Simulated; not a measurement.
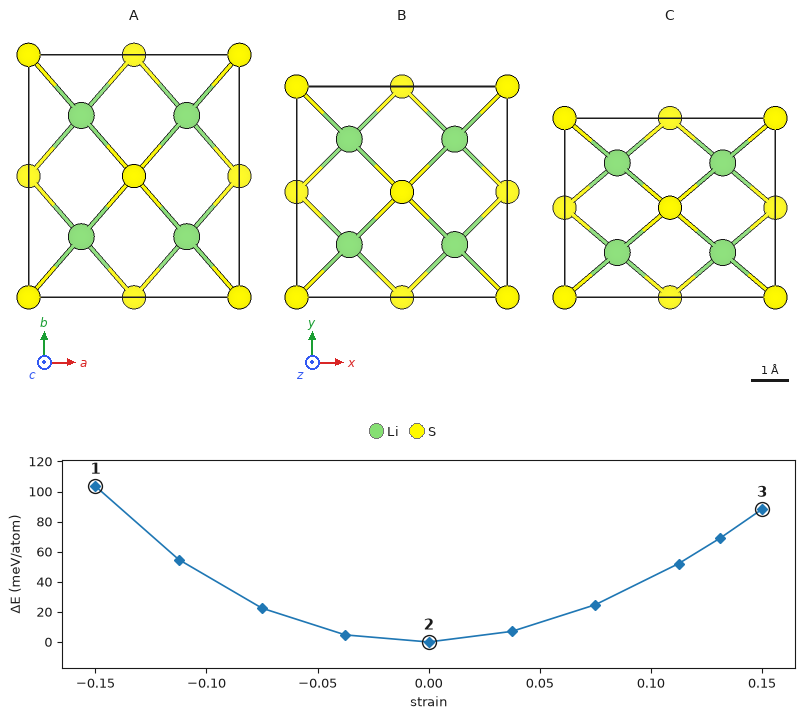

A scan of a crystal of Li2S (Fm-3m): the cell is strained along y alone, with the atoms kept at their fractional coordinates. x, y and z are the Cartesian axes of the input. The frames are shuffled; the numbered points of the plot belong to them. The picture is a ball-and-stick view of the conventional cell (4 times the calculation's cell), seen along the c axis. Lengths and directions refer to the drawn axes.

Level of theory: DFT r2SCAN, scalar-relativistic, plane waves, PAW. Set-up: plane-wave cutoff 500 eV; k-point mesh 8 × 8 × 8; occupations gaussian; smearing width 0.05 eV; no spin polarisation. Energies (free energies at the smearing named) are counted from the cell as listed in its source, which wasn't relaxed.

### Match the frames to the points.

Point 1 is frame C (the strain −0.15, 103.6 meV/atom); 2 is frame B (the strain 0.00, 0.0 meV/atom); 3 is frame A (the strain 0.15, 88.2 meV/atom). The lowest computed point lies at the strain 0.00 (0.0 meV/atom). The distortion takes the space group from Fm-3m to I4/mmm. At the strain −0.15 the cell of the drawing goes b 5.708 → 4.852 Å.

Timing: 10 of the runs behind this (r2SCAN single point; inputs of 3 atoms) needed 2.3 to 5.5 s of wall time each (median 3.5 s), on one thread of Arm Neoverse V2. Launch command: `dft run input.yaml --threads 1 --pin off --max-ram 2560MiB --backend cpu --events-out ev --progress --plain --runs-dir out`. The hosts were shared, so the times are rough. The program was a development build.
